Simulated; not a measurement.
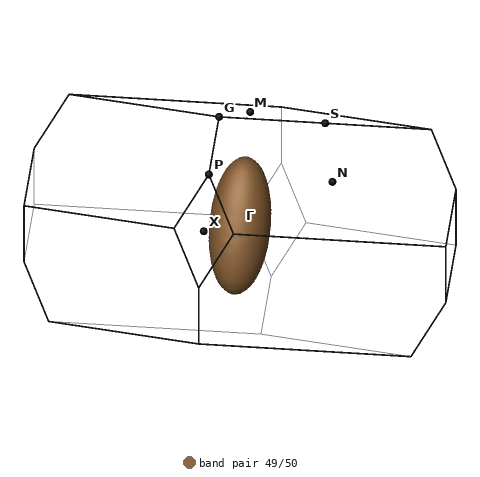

Constant-energy surfaces of ZrO2 (I4_1/amd), 0.20 eV above the conduction-band minimum (one colour a band).

All numbers here come from an electronic-structure code, DFT PBE, spin-orbit coupling, plane waves, PAW; levels and slopes on a dense k mesh at the converged density. Non-magnetic. With an inversion centre and no moment every band is doubly degenerate; a pair is shown and named once. The levels come from a k mesh of 20×20×20 points. The geometry was not relaxed. The cell comes from a database of computed structures, not from a measurement.

Masses come from a second pass at points close to the extrema; at the energies drawn a band may no longer be parabolic.

Where are the valleys, how many are there, and what are their masses?

Answer. Band pair 49/50 forms the conduction edge. Within this energy: one minimum at Γ, principal masses 0.46, 0.46 and 2.34 mₑ.

The mesh is coarse (steps of 0.11 Å⁻¹).

Cost: the run behind this (6 atoms in its input) took 7.5 min (wall time) on 2 threads of Intel Xeon Platinum 8259CL (Skylake/Cascade Lake), with a peak memory of 2.8 GiB. The host was shared, and the program was a development build.
